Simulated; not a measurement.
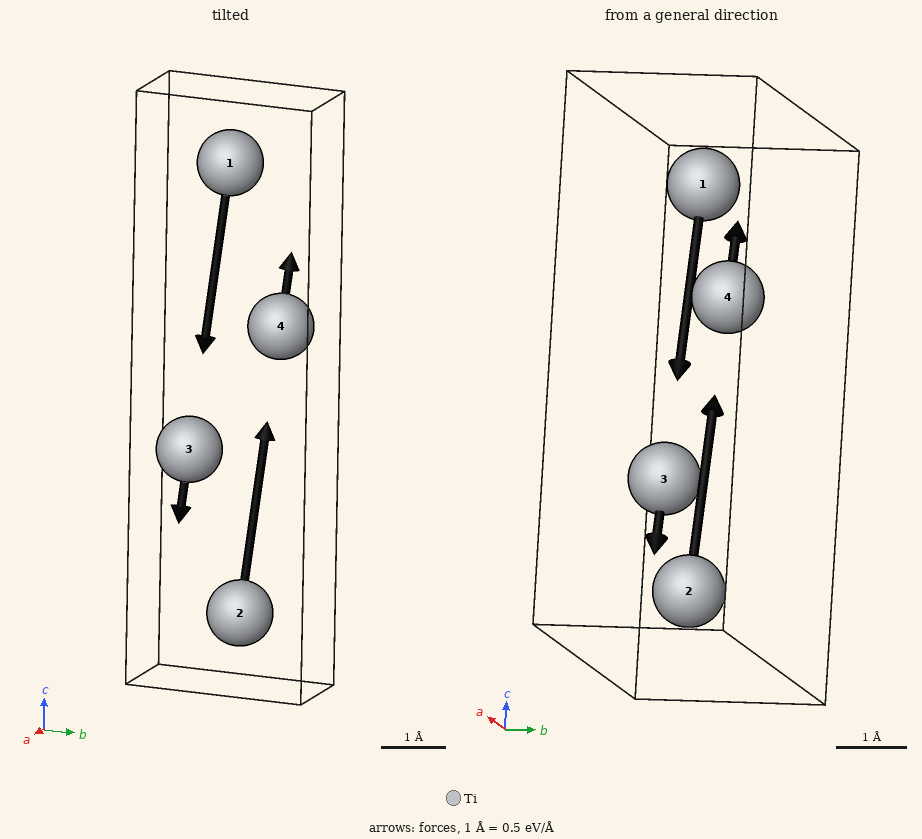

An orthographic spheres-only view of the structure, slightly off an axis and from a general direction. Lines trace the edges of the cell (the run's own, in a reduced setting). The arrows are the computed forces on the atoms.

System: Ti. The numbers come from DFT r2SCAN, scalar-relativistic, plane waves, PAW, using a kinetic-energy cutoff of 500 eV, k-points about 0.11 Å⁻¹ apart, Gaussian smearing of 0.15 eV, no spin polarisation.

Could this be the end point of a relaxation?

No. The atoms still feel forces of up to about 1.3 eV/Å, far above a usual threshold of 0.01 to 0.03 eV/Å.

Where does the largest force act?

Ti1 and Ti2, about 1.3 eV/Å.

The structure comes from a measured structure from the Crystallography Open Database. The cell was then strained or its atoms displaced on purpose. It went into a calculation with the program.

The r2SCAN single point behind this (4 atoms in its input) took 3.6 min of wall time on 2 threads of Intel Xeon at 2.5 GHz (Skylake/Cascade Lake), with a peak memory of 1.8 GiB. The host was shared, and the program was a development build.
